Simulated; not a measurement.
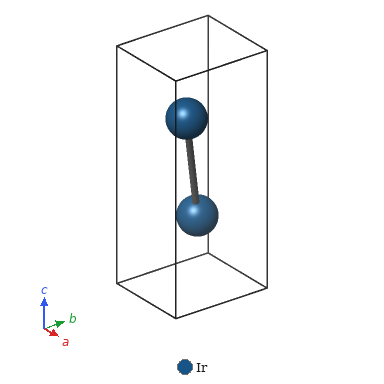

System: Ir, space group P6_3/mmc (No. 194). The picture shows the conventional cell.

Starting cell:
```xyz
2
Lattice="2.7514 0.0000 0.0000 -1.3757 2.3828 0.0000 0.0000 0.0000 4.4623" Properties=species:S:1:pos:R:3 pbc="T T T"
Ir    0.0000    1.5885    1.1156
Ir    1.3757    0.7943    3.3467
```

How it was computed, with an electronic-structure code: plane-wave DFT, no spin polarisation; energies at scaled volumes of the given cell, shape and fractions fixed, counted from the fit's minimum, third-order Birch-Murnaghan fit. Level: PBE0.

- k mesh: 6×6×4
- occupations: Fermi–Dirac
- smearing width: 0.05 eV
- potentials: built-in PAW
- wave cutoff: 420 eV
- density cutoff: 1680 eV

Predict the energy and pressure against volume. The volume takes the values 13.75, 14.04, 14.33, 14.63, 14.92, 15.21, 15.50 Å³/atom.

A third-order Birch–Murnaghan fit gives V0 = 14.02 Å³/atom, B0 = 400 GPa and B′ = 5.1. The energy is 7 meV/atom at volume 13.75 Å³/atom and 160 meV/atom at 15.50 Å³/atom; the lowest computed point is at volume 14.04 Å³/atom (0 meV/atom), in a single well. The pressure falls from 8.23 GPa at volume 13.75 Å³/atom to −31.13 GPa at 15.50 Å³/atom, and changes sign near 14.02 Å³/atom.

```csv
volume (Å³/atom),energy (meV/atom),pressure (GPa)
13.75,7,8.23
14.04,0,-0.58
14.33,8,-8.35
14.63,30,-15.19
14.92,63,-21.21
15.21,107,-26.50
15.50,160,-31.13
```

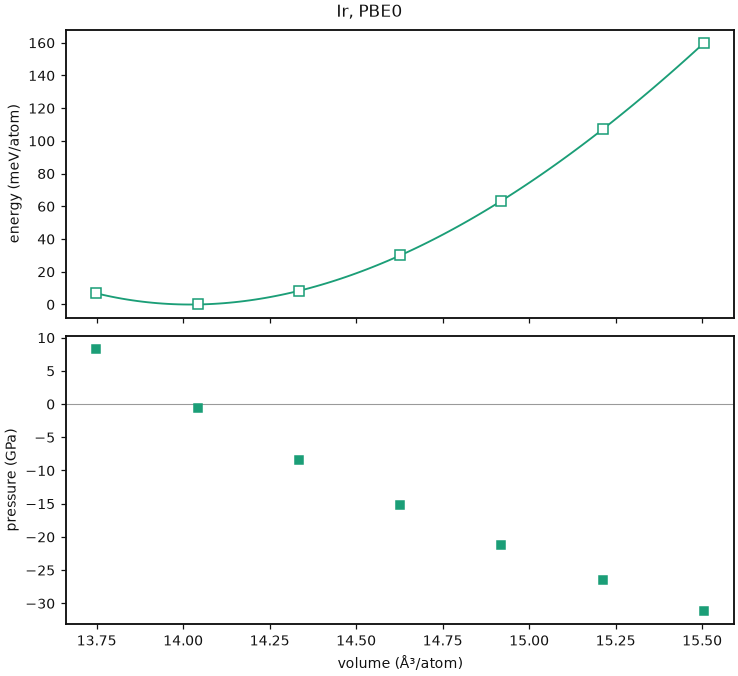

Keep in mind: coarse k mesh; shape and atomic fractions are frozen while scaling, which makes layered, chain and framework solids too stiff.

Time and hardware: a run of the PBE0 equation of state behind this (2 atoms in its input) needed 50 s (wall time) on 2 threads of AMD EPYC 9R45 (Zen 5). The host was shared, and the program was a development build.
